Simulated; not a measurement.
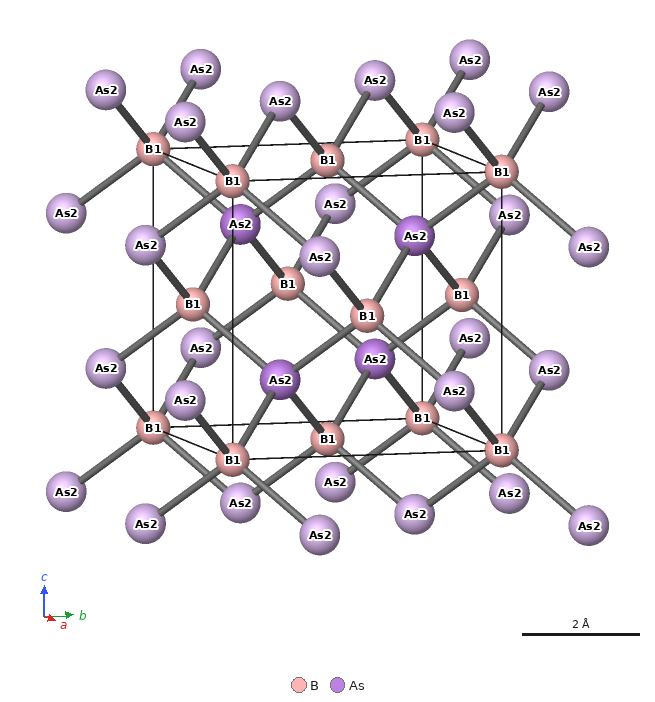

Fig. 1: The input geometry of run 1 (ball-and-stick view of the cell 4 times as large as that of the calculation, set on its symmetry axes, seen slightly off an axis; neighbours outside the cell are drawn fainter; atoms are numbered from 1 in the order of the input).

**Two runs on BAs**

System: BAs (F-43m, 2 atoms in the cell).
Method of run 1: DFT r2SCAN, scalar-relativistic, plane waves, PAW, no spin polarisation.

The structure derives from an entry of the Crystallography Open Database. Text and figures count atoms from 1; the logs count them from 0 in places.

**The input, run 1**
```yaml
crystal:
  lattice:
    - [0.0, 2.4156010871, 2.4156010871]
    - [2.4156010871, 0.0, 2.4156010871]
    - [2.4156010871, 2.4156010871, 0.0]
  atoms:
    - { symbol: B, position: [0.0, 0.0, 0.0] }
    - { symbol: As, position: [0.25, 0.25, 0.25] }
basis:
  ecutwfc: 500
kpoints:
  mp_grid: { grid: [10, 10, 10] }
hamiltonian:
  xc: r2scan
scf:
  occupations: { method: gaussian, width: 0.02 }
output:
  forces: true
  stress: true
  eigenvalues: true
```

Launched with:
```bash
dft run input.yaml --threads 1 --pin off --max-ram 2560MiB --backend cpu --events-out ev --progress --plain --runs-dir out
```

Hardware: 1 thread of Arm Neoverse V1, 24 GiB of memory available, shared host.

**Output, shortened to warnings, some set-up lines, iterations and results (run 1)**
```
Basis set: ecut = 500 eV, 725 PW (Γ), exchange–correlation on 100×100×100 points (64 copies of the dense FFT grid, shifted against one another)
Symmetry: 24 space group operations
k-points: 47 of 1000 (time reversal used)
Initial density: superposition of atomic densities (neutral atoms: chi_scale 0, normalization atom), corrected by the library's trained network
[...]
SCF iter   1: F=—  HF=-5021.309006 eV  |F-HF|=—  |Δ(HF+E_count)|=         —  Δρ=5.81e-3  dr2=1.09e-2  dr2_τ=8.61e-2  ethr=1.77e-3  ⟨swp⟩=6.1  Hψ=3459  notcnv=0
SCF iter   2: F=—  HF=-5021.331307 eV  |F-HF|=—  |Δ(HF+E_count)|=   2.23e-2  Δρ=2.40e-3  dr2=8.94e-4  dr2_τ=1.15e-4  ethr=6.04e-5  ⟨swp⟩=2.9  Hψ=1678  notcnv=0
SCF iter   3: F=—  HF=-5021.331347 eV  |F-HF|=—  |Δ(HF+E_count)|=   4.04e-5  Δρ=1.30e-3  dr2=2.12e-4  dr2_τ=3.03e-6  ethr=4.97e-6  ⟨swp⟩=3.0  Hψ=1211  notcnv=0
SCF iter   4: F=—  HF=-5021.331406 eV  |F-HF|=—  |Δ(HF+E_count)|=   5.88e-5  Δρ=1.02e-4  dr2=1.71e-6  dr2_τ=1.04e-7  ethr=1.18e-6  ⟨swp⟩=1.0  Hψ=611  notcnv=0
SCF iter   5: F=—  HF=-5021.331406 eV  |F-HF|=—  |Δ(HF+E_count)|=   4.53e-7  Δρ=1.76e-5  dr2=4.77e-8  dr2_τ=3.67e-9  ethr=9.50e-9  ⟨swp⟩=2.0  Hψ=767  notcnv=0
SCF iter   6: F=-5021.331406 eV  HF=-5021.331406 eV  |F-HF|=2.28e-9  |Δ(HF+E_count)|=   1.01e-8  Δρ=7.91e-6  dr2=1.05e-8  dr2_τ=2.70e-10  ethr=2.65e-10  ⟨swp⟩=2.4  Hψ=2261  …
SCF 1 converged in 6 iterations: F = -5021.331406 eV  dr2 = 1.05e-8
SCF converged after 6 iterations
Free energy (F): -5021.331406 eV
Harris-Foulkes:  -5021.331406 eV  (|F-HF|=2.28e-9)
Internal energy: -5021.331406 eV  (E = F + TS)
E sigma→0 (E₀):  -5021.331406 eV
Fermi energy:    11.202751 eV
--- Per-component energies (eV) ---
  E_band       = -230.678854
  E_kinetic    = 150.103800
  E_local      = -1723.886541  (includes V_loc(G=0)·N_el)
  E_nonlocal   = -657.682807
  E_hartree    = 952.267865
  E_xc         = -105.117430
  E_vxc        = -124.862943  (∫ρ·V_xc dr)
  E_paw        = -1929.127238  (= ΣΔE_a)
  E_vpaw       = 214.885865  (= ΣTr[D̂ρ^β])
  E_aug_tail   = -0.000007  (compensation charges beyond the density's cutoff)
  E_vtau       = 6.226657  (kinetic-family band-sum trace: ∫τ·v_τ [+ j·A + Jᵃ·Aᵃ] dr)
  E_ewald      = -1706.413200
  E_core_change = -1.475850  (= ΣΔE_core)
  E_smearing   = -0.000000  (= −TS)
  E_closure    = 0.000000  (closes the sum)
  Σ components = -5021.331406   (vs F -5021.331406, Δ=0.00e0)
--- Forces (eV/Å), atoms counted from 1 ---
  atom   1  B      0.00000000    -0.00000000    -0.00000000
  atom   2  As     0.00000000    -0.00000000     0.00000000
  max |Σ_I F_I| component: 5.99e-16 eV/Å
--- Stress (GPa, compression-positive) ---
       -3.920423      -0.000000      -0.000000
        0.000000      -3.920423       0.000000
        0.000000       0.000000      -3.920423
  P = ⅓ Tr σ = -3.9204 GPa (-39.204 kbar)
```

For run 2 the input was changed thus:
```diff
-    - [0.0, 2.4156010871, 2.4156010871]
-    - [2.4156010871, 0.0, 2.4156010871]
-    - [2.4156010871, 2.4156010871, 0.0]
+    - [0.0, 2.4388294456, 2.4388294456]
+    - [2.4388294456, 0.0, 2.4388294456]
+    - [2.4388294456, 2.4388294456, 0.0]
```

What does this change do to the results?

With the same functional and potentials, run 2 lies 14.5 meV per atom higher. The pressure goes from −3.92 to −7.29 GPa. The volume per atom goes from 14.10 to 14.51 Å³. The cell is scaled evenly with the atoms at fixed fractional positions, so −ΔP/Δ ln V estimates the bulk modulus midway between the two volumes: about 120 GPa. The number of SCF iterations is the same.

**Output, shortened to warnings, some set-up lines, iterations and results (run 2)**
```
Basis set: ecut = 500 eV, 725 PW (Γ), exchange–correlation on 108×108×108 points (64 copies of the dense FFT grid, shifted against one another)
Symmetry: 24 space group operations
k-points: 47 of 1000 (time reversal used)
Initial density: superposition of atomic densities (neutral atoms: chi_scale 0, normalization atom), corrected by the library's trained network
[...]
SCF iter   1: F=—  HF=-5021.281851 eV  |F-HF|=—  |Δ(HF+E_count)|=         —  Δρ=5.76e-3  dr2=1.12e-2  dr2_τ=7.89e-2  ethr=1.77e-3  ⟨swp⟩=6.0  Hψ=3449  notcnv=0
SCF iter   2: F=—  HF=-5021.302416 eV  |F-HF|=—  |Δ(HF+E_count)|=   2.06e-2  Δρ=2.35e-3  dr2=9.28e-4  dr2_τ=1.18e-4  ethr=6.22e-5  ⟨swp⟩=2.8  Hψ=1662  notcnv=0
SCF iter   3: F=—  HF=-5021.302419 eV  |F-HF|=—  |Δ(HF+E_count)|=   2.59e-6  Δρ=1.27e-3  dr2=2.09e-4  dr2_τ=2.97e-6  ethr=5.15e-6  ⟨swp⟩=3.0  Hψ=1217  notcnv=0
SCF iter   4: F=—  HF=-5021.302475 eV  |F-HF|=—  |Δ(HF+E_count)|=   5.67e-5  Δρ=9.62e-5  dr2=1.79e-6  dr2_τ=1.05e-7  ethr=1.16e-6  ⟨swp⟩=1.0  Hψ=611  notcnv=0
SCF iter   5: F=—  HF=-5021.302476 eV  |F-HF|=—  |Δ(HF+E_count)|=   2.50e-7  Δρ=1.70e-5  dr2=5.70e-8  dr2_τ=5.71e-9  ethr=9.95e-9  ⟨swp⟩=2.0  Hψ=773  notcnv=0
SCF iter   6: F=-5021.302476 eV  HF=-5021.302476 eV  |F-HF|=5.00e-9  |Δ(HF+E_count)|=   2.68e-8  Δρ=7.99e-6  dr2=9.16e-9  dr2_τ=2.37e-10  ethr=3.17e-10  ⟨swp⟩=2.6  Hψ=2395  …
SCF 1 converged in 6 iterations: F = -5021.302476 eV  dr2 = 9.16e-9
SCF converged after 6 iterations
Free energy (F): -5021.302476 eV
Harris-Foulkes:  -5021.302476 eV  (|F-HF|=5.00e-9)
Internal energy: -5021.302476 eV  (E = F + TS)
E sigma→0 (E₀):  -5021.302476 eV
Fermi energy:    10.773224 eV
--- Per-component energies (eV) ---
  E_band       = -237.320565
  E_kinetic    = 148.874843
  E_local      = -1748.771588  (includes V_loc(G=0)·N_el)
  E_nonlocal   = -657.730688
  E_hartree    = 961.710636
  E_xc         = -104.655438
  E_vxc        = -124.213077  (∫ρ·V_xc dr)
  E_paw        = -1929.093726  (= ΣΔE_a)
  E_vpaw       = 214.889633  (= ΣTr[D̂ρ^β])
  E_aug_tail   = -0.000008  (compensation charges beyond the density's cutoff)
  E_vtau       = 6.208067  (kinetic-family band-sum trace: ∫τ·v_τ [+ j·A + Jᵃ·Aᵃ] dr)
  E_ewald      = -1690.160658
  E_core_change = -1.475850  (= ΣΔE_core)
  E_smearing   = -0.000000  (= −TS)
  E_closure    = -0.000000  (closes the sum)
  Σ components = -5021.302476   (vs F -5021.302476, Δ=0.00e0)
--- Forces (eV/Å), atoms counted from 1 ---
  atom   1  B      0.00000000    -0.00000000     0.00000000
  atom   2  As    -0.00000000    -0.00000000     0.00000000
  max |Σ_I F_I| component: 4.81e-16 eV/Å
--- Stress (GPa, compression-positive) ---
       -7.286228       0.000000      -0.000000
       -0.000000      -7.286228       0.000000
       -0.000000       0.000000      -7.286228
  P = ⅓ Tr σ = -7.2862 GPa (-72.862 kbar)
```

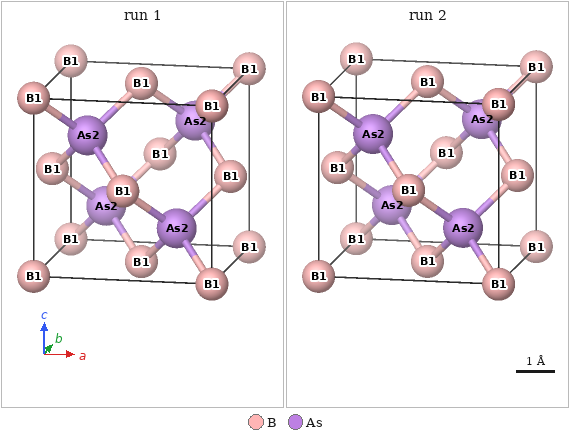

Fig. 2: The two input geometries at one scale (ball-and-stick view of the cell 4 times as large as that of the calculation, set on its symmetry axes, seen slightly off an axis). No atom moves by more than 0.005 Å relative to the cell. The volume changes by +2.9 %, with a = b = c 4.831 → 4.878 Å (+1.0 %). Among the contacts that change: B1–As2 2.092 → 2.112 Å.

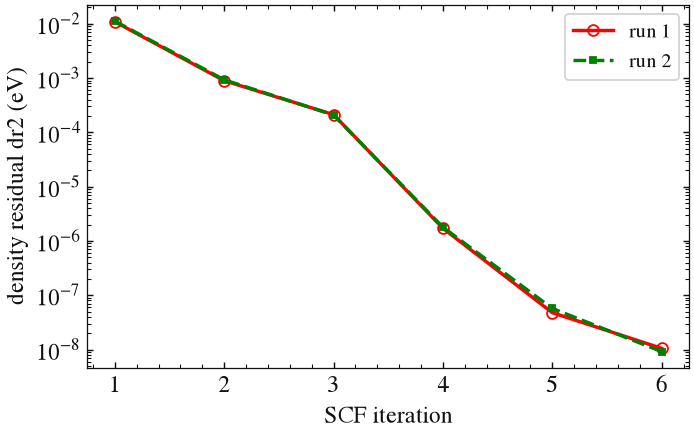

Fig. 3: Convergence of the two runs: density residual dr2 against the SCF iteration. Run 1 takes 6 iterations in all, and run 2 takes 6.

**The two runs side by side**

```tsv
quantity	run 1	run 2
outcome	converged	converged
free energy per atom (eV)	−2510.6657	−2510.6512
gap on the mesh (eV)	1.40	1.43
pressure (GPa)	−3.92	−7.29
volume per atom (Å³)	14.10	14.51
largest force (eV/Å)	0.000	0.000
SCF iterations	6	6
irreducible k-points	47	47
plane waves at Γ	725	725
wall time (shared host)	4.5 s	4.6 s
```

For run 2: The cell is under a tension of 7.3 GPa at this level, so it is not at its volume of zero pressure.
